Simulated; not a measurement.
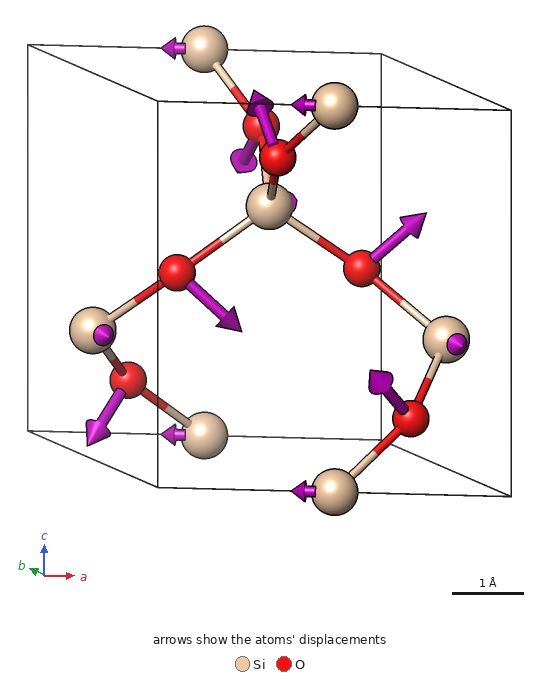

The lowest optical mode of crystalline SiO2, space group P6₄22 (No. 181), at the zone centre. Displacements are drawn as purple arrows; their common scale and sign are arbitrary. The picture is a ball-and-stick view of the cell of the calculation, seen slightly off an axis.

Level of theory: DFT LDA, scalar-relativistic, plane waves, PAW. Set-up: plane-wave cutoff 420 eV; k-point mesh 6 × 6 × 4; occupations gaussian; smearing width 0.05 eV; no spin polarisation.

Frequencies are those without the non-analytic (LO–TO) term.

> Is this crystal at a minimum with respect to the drawn distortion?

No. This is the B₁ mode at 73i cm⁻¹, the lowest optical level, silent by symmetry (neither infrared- nor Raman-active). Atoms of one kind move against one another, with no net shift of any sublattice; the O–Si bond lengths don't change to first order, so for these it is a bending, tilting or sliding motion; the kinetic energy is shared as O 90 %, Si 10 %. The frequency is imaginary, so the structure is unstable against this distortion. Freezing in the drawn pattern lowers the space group from P6₄22 to P3₁21 (No. 152).

Time and hardware: a run of the LDA phonon calculation behind this took 3.7 min of wall time on 2 threads of AMD EPYC (Zen 3), with a peak memory of 0.54 GiB. Launch command: `dft run input.yaml --threads 2 --pin off --max-ram 5120MiB --backend cpu --events-out ev --progress --plain --runs-dir out`. The host was shared, so the time is rough. The program was a development build.
